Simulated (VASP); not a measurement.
# Electronic-structure run of TiN (part 2 of 2)

The same run, continued: TiN (2 atoms in the cell); Kohn-Sham DFT of a periodic cell, PBE, VASP PAW PBE potentials, recommended, no spin polarisation (VASP 6.6.1); cutoff 520 eV, 16×16×16 k-mesh, methfessel-paxton of 0.1 eV. The structure derives from an entry of the Crystallography Open Database.

Geometry of the input (Å; fractional positions):
```
0.0000  2.1029  2.1029
2.1029  0.0000  2.1029
2.1029  2.1029  0.0000
Ti 0.0000  0.0000  0.0000
N  0.5000  0.5000  0.5000
```

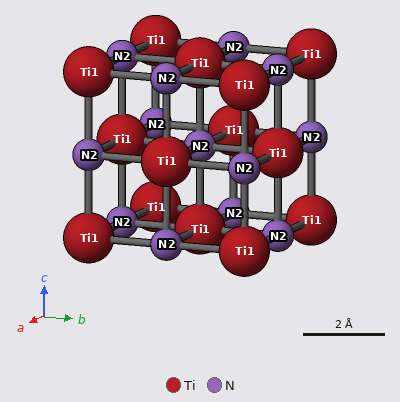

**Figure 1.** The input geometry (ball-and-stick view of the cell 4 times as large as that of the calculation, set on its symmetry axes, seen slightly off an axis; atoms are numbered from 1 in the order of the input).

**Parts of OUTCAR, continued**
```
 Routine SETGRP: Setting up the symmetry group for a
 face centered cubic supercell.

 Subroutine GETGRP returns: Found 48 space group operations
 (whereof 48 operations were pure point group operations)
 out of a pool of 48 trial point group operations.

The static configuration has the point symmetry O_h .

Analysis of symmetry for dynamics (positions and initial velocities):
=====================================================================
 Subroutine PRICEL returns:
 Original cell was already a primitive cell.

 Routine SETGRP: Setting up the symmetry group for a
 face centered cubic supercell.

 Subroutine GETGRP returns: Found 48 space group operations
 (whereof 48 operations were pure point group operations)
 out of a pool of 48 trial point group operations.

The dynamic configuration has the point symmetry O_h .

 Subroutine INISYM returns: Found 48 space group operations
 (whereof 48 operations are pure point group operations),
 and found     1 'primitive' translations

----------------------------------------------------------------------------------------

                                     Primitive cell

  volume of cell :      18.5998

  direct lattice vectors                    reciprocal lattice vectors
     0.000000000  2.102935476  2.102935476    -0.237762882  0.237762882  0.237762882
     2.102935476  0.000000000  2.102935476     0.237762882 -0.237762882  0.237762882
     2.102935476  2.102935476  0.000000000     0.237762882  0.237762882 -0.237762882

  length of vectors
     2.973999871  2.973999871  2.973999871     0.411817392  0.411817392  0.411817392

  position of ions in fractional coordinates (direct lattice)
     0.000000000  0.000000000  0.000000000
     0.500000000  0.500000000  0.500000000

  ion indices of the primitive-cell ions
   primitive index   ion index
                 1           1
                 2           2

----------------------------------------------------------------------------------------

 KPOINTS: Automatic mesh

Automatic generation of k-mesh.
 Grid dimensions read from file:
 generate k-points for:   16   16   16

 Generating k-lattice:

  Cartesian coordinates                     Fractional coordinates (reciprocal lattice)
    -0.014860180  0.014860180  0.014860180     0.062500000  0.000000000  0.000000000
     0.014860180 -0.014860180  0.014860180     0.000000000  0.062500000  0.000000000
     0.014860180  0.014860180 -0.014860180     0.000000000  0.000000000  0.062500000

  Length of vectors
     0.025738587  0.025738587  0.025738587

  Shift w.r.t. Gamma in fractional coordinates (k-lattice)
     0.000000000  0.000000000  0.000000000

 Subroutine IBZKPT returns following result:
 ===========================================

 Found    145 irreducible k-points:

 Following reciprocal coordinates:
            Coordinates               Weight
  0.000000  0.000000  0.000000      1.000000
  0.062500  0.000000  0.000000      8.000000
  0.125000  0.000000  0.000000      8.000000
  0.187500  0.000000  0.000000      8.000000
  0.250000  0.000000  0.000000      8.000000
  0.312500  0.000000  0.000000      8.000000
  0.375000  0.000000  0.000000      8.000000
  0.437500  0.000000  0.000000      8.000000
  0.500000  0.000000  0.000000      4.000000
  0.062500  0.062500  0.000000      6.000000
  0.125000  0.062500  0.000000     24.000000
  0.187500  0.062500  0.000000     24.000000
  0.250000  0.062500  0.000000     24.000000
  0.312500  0.062500  0.000000     24.000000
  0.375000  0.062500  0.000000     24.000000
  0.437500  0.062500  0.000000     24.000000
  0.500000  0.062500  0.000000     24.000000
 -0.437500  0.062500  0.000000     24.000000
 -0.375000  0.062500  0.000000     24.000000
 -0.312500  0.062500  0.000000     24.000000
 -0.250000  0.062500  0.000000     24.000000
 -0.187500  0.062500  0.000000     24.000000
 -0.125000  0.062500  0.000000     24.000000
 -0.062500  0.062500  0.000000     12.000000
 [... further k-points ...]
   k-points           NKPTS =    145   k-points in BZ     NKDIM =    145   number of bands    NBANDS=     16
   number of dos      NEDOS =    301   number of ions     NIONS =      2
   total plane-waves  NPLWV =  13824
   dimension x,y,z NGX =    24 NGY =   24 NGZ =   24
   dimension x,y,z NGXF=    48 NGYF=   48 NGZF=   48
   ions per type =               1   1
   NGX,Y,Z   is equivalent  to a cutoff of  13.42, 13.42, 13.42 a.u.
   NGXF,Y,Z  is equivalent  to a cutoff of  26.83, 26.83, 26.83 a.u.
 SYSTEM =  unknown system
   PREC   = accura    normal or accurate (medium, high low for compatibility)
   ISTART =      0    job   : 0-new  1-cont  2-samecut
   ICHARG =      2    charge: 1-file 2-atom 10-const
   ISPIN  =      1    spin polarized calculation?
   LNONCOLLINEAR =      F non collinear calculations
   LSORBIT =      F    spin-orbit coupling
   LASPH  =      T    aspherical Exc in radial PAW
   ENCUT  =  520.0 eV  38.22 Ry    6.18 a.u.   5.53  5.53  5.53*2*pi/ulx,y,z
   NELM   =     80;   NELMIN=  2; NELMDL= -5     # of ELM steps
   EDIFF  = 0.1E-05   stopping-criterion for ELM
   LREAL  =      F    real-space projection
   EDIFFG = 0.1E-04   stopping-criterion for IOM
   NSW    =      0    number of steps for IOM
   IBRION =     -1    ionic relax: 0-MD 1-quasi-New 2-CG
   NFREE  =      0    steps in history (QN), initial steepest desc. (CG)
   ISIF   =      2    stress and relaxation
   ISYM   =      2    0-nonsym 1-usesym 2-fastsym
   POTIM  = 0.5000    time-step for ionic-motion
   TEBEG  =    0.0;   TEEND  =   0.0 temperature during run
   PSTRESS=    0.0 pullay stress
   NELECT =      17.0000    total number of electrons
   NUPDOWN=      -1.0000    fix difference up-down
   EMIN   =  10.00;   EMAX   =-10.00  energy-range for DOS
   EFERMI =   0.00;   METHOD = LEGACY
   ISMEAR =     1;   SIGMA  =   0.10  broadening in eV -4-tet -1-fermi 0-gaus
   EFERMI_NEDOS =   21; number of points for ismear=-14 and -15
   IALGO  =     38    algorithm
   IMIX   =      4    mixing-type and parameters
     AMIX     =   0.40;   BMIX     =  1.00
     AMIX_MAG =   1.60;   BMIX_MAG =  1.00
  volume/ion in A,a.u.               =       9.30        62.76
  Fermi-wavevector in a.u.,A,eV,Ry     =   1.588749  3.002300 34.342768  2.524122
  Thomas-Fermi vector in A             =   2.687704
   LORBIT       =      0    0 simple, 1 ext, 2 COOP (PROOUT), +10 PAW based schemes
   GGA     = PE    functional components
   LHFCALC =     F    Hartree Fock is set to
   AEXX    =    0.0000 exact exchange contribution
   IVDW    =     0    specifies the selected vdW correction
   LEPSILON=     F    determine dielectric tensor
   LRPA    =     F    only Hartree local field effects (RPA)
 non-spin polarized calculation
 Methfessel and Paxton  Order N= 1 SIGMA  =   0.10
  energy-cutoff  :      520.00
  volume of cell :       18.60
 maximum number of plane-waves:       531
 NGX is ok and might be reduce to    24
   NGX = 11   NGY = 11   NGZ = 11

 number of electron      16.9999998 magnetization

 Free energy of the ion-electron system (eV)
  ---------------------------------------------------
  ext. energy  EPLUGINS =         0.00000000
  ---------------------------------------------------
  free energy    TOTEN  =       -19.62007944 eV

  energy without entropy =      -19.61869857  energy(sigma->0) =      -19.61961915

 E-fermi :  11.8114     XC(G=0): -13.1615     alpha+bet :-19.7743

 val. band max:       11.8110399873   @ k =   0.3750   0.1250   0.0000
 cond. band min:      11.8150779184   @ k =  -0.1875   0.0625   0.0000
 fundamental gap:      0.0040379311
 Fermi energy:        11.8113640450

 k-point     1 :       0.0000    0.0000    0.0000
  band No.  band energies     occupation
      1     -46.0386      2.00000
      2     -21.9986      2.00000
      3     -21.9986      2.00000
      4     -21.9986      2.00000
      5      -5.4626      2.00000
      6       9.7194      2.00000
      7       9.7194      2.00000
      8       9.7194      2.00000
      9      11.1592      2.00000
     10      11.1592      2.00000
     11      11.1592      2.00000
     12      12.3976     -0.00000
     13      12.3976     -0.00000
     14      17.4971      0.00000
     15      25.0494      0.00000
     16      31.8904      0.00000

 k-point     2 :       0.0625    0.0000    0.0000
  band No.  band energies     occupation
      1     -46.0345      2.00000
      2     -22.0270      2.00000
      3     -22.0009      2.00000
      4     -22.0009      2.00000
      5      -5.3829      2.00000
      6       9.2613      2.00000
      7       9.3742      2.00000
      8       9.3742      2.00000
      9      11.2797      2.00000
     10      11.2797      2.00000
     11      11.3997      2.00000
     12      12.7549     -0.00000
     13      12.7549     -0.00000
     14      17.7073      0.00000
     15      25.1203      0.00000
     16      31.7843      0.00000

 k-point     3 :       0.1250    0.0000    0.0000
  band No.  band energies     occupation
      1     -46.0229      2.00000
      2     -22.1071      2.00000
      3     -22.0075      2.00000
      4     -22.0075      2.00000
      5      -5.1516      2.00000
      6       8.3204      2.00000
      7       8.6962      2.00000
      8       8.6962      2.00000
      9      11.5304      2.00052
     10      11.5304      2.00052
     11      11.7754      1.56789
     12      13.5677     -0.00000
     13      13.5677     -0.00000
     14      18.2508      0.00000
     15      25.2195      0.00000
     16      31.4115      0.00000

 k-point     4 :       0.1875    0.0000    0.0000
  band No.  band energies     occupation
      1     -46.0054      2.00000
      2     -22.2252      2.00000
      3     -22.0173      2.00000
      4     -22.0173      2.00000
      5      -4.7914      2.00000
      6       7.2379      2.00000
      7       7.9953      2.00000
      8       7.9953      2.00000
      9      11.8734      0.14216
     10      11.8734      0.14216
     11      12.1364     -0.00004
     12      14.5270      0.00000
     13      14.5270      0.00000
     14      18.9108      0.00000
     15      25.1342      0.00000
     16      30.6783      0.00000

 k-point     5 :       0.2500    0.0000    0.0000
  band No.  band energies     occupation
      1     -45.9847      2.00000
      2     -22.3615      2.00000
      3     -22.0288      2.00000
      4     -22.0288      2.00000
      5      -4.3387      2.00000
      6       6.1525      2.00000
      7       7.3707      2.00000
      8       7.3707      2.00000
      9      12.2908     -0.00000
     10      12.2908     -0.00000
     11      12.5284     -0.00000
     12      15.4878      0.00000
     13      15.4878      0.00000
     14      19.3924      0.00000
     15      24.9155      0.00000
     16      29.6425      0.00000

 [... the levels of 18 k-points are left out ...]

 k-point    24 :      -0.0625    0.0625    0.0000
  band No.  band energies     occupation
      1     -46.0279      2.00000
      2     -22.0663      2.00000
      3     -22.0159      2.00000
      4     -21.9996      2.00000
      5      -5.2541      2.00000
      6       8.6261      2.00000
      7       8.8494      2.00000
      8       9.1730      2.00000
      9      11.2800      2.00000
     10      11.5788      2.00487
     11      11.6953      2.06952
     12      12.8510     -0.00000
     13      13.5140     -0.00000
     14      18.0386      0.00000
     15      25.2077      0.00000
     16      31.1692      0.00000

 [... further k-points ...]

------------------------ aborting loop because EDIFF is reached ----------------------------------------

  FORCE on cell =-STRESS in cart. coord.  units (eV):
  Direction    XX          YY          ZZ          XY          YZ          ZX
  --------------------------------------------------------------------------------------
  -------------------------------------------------------------------------------------
  Total        1.0576107      1.0576107      1.0576107      0.0000000      0.0000000      0.0000000
  in kB       91.1021414     91.1021414     91.1021414      0.0000000      0.0000000      0.0000000
  external PRESSURE =      91.1021414 kB  Pullay stress =       0.0000000 kB

 VOLUME and BASIS-vectors are now :
 -----------------------------------------------------------------------------
  energy-cutoff  :      520.00
  volume of cell :       18.60
      direct lattice vectors                 reciprocal lattice vectors
     0.000000000  2.102935476  2.102935476    -0.237762882  0.237762882  0.237762882
     2.102935476  0.000000000  2.102935476     0.237762882 -0.237762882  0.237762882
     2.102935476  2.102935476  0.000000000     0.237762882  0.237762882 -0.237762882

 POSITION                                       TOTAL-FORCE (eV/Angst)
 -----------------------------------------------------------------------------------
      0.00000      0.00000      0.00000         0.000000      0.000000      0.000000
      2.10294      2.10294      2.10294        -0.000000     -0.000000      0.000000
 -----------------------------------------------------------------------------------
    total drift:                                0.000000     -0.000000     -0.000000

  FREE ENERGIE OF THE ION-ELECTRON SYSTEM (eV)
  ---------------------------------------------------
  free  energy   TOTEN  =       -19.6200794406 eV

  energy  without entropy=      -19.6186985705  energy(sigma->0) =      -19.61961915
```

**CONTCAR**
```
TiN
   1.00000000000000
     0.0000000000000000    2.1029354760999999    2.1029354760999999
     2.1029354760999999    0.0000000000000000    2.1029354760999999
     2.1029354760999999    2.1029354760999999    0.0000000000000000
  Ti              N
     1     1
Direct
     0.0000000000000000    0.0000000000000000    0.0000000000000000
     0.5000000000000000    0.5000000000000000    0.5000000000000000

  0.00000000E+00  0.00000000E+00  0.00000000E+00
  0.00000000E+00  0.00000000E+00  0.00000000E+00
```

The PBE band structure behind this (2 atoms in its input) needed 93 s of wall time on one MPI rank of Intel Xeon Platinum 8375C (Ice Lake). The command was `mpirun -np 1 vasp_std > vasp.out`. The host was shared with other jobs, which can slow a run.
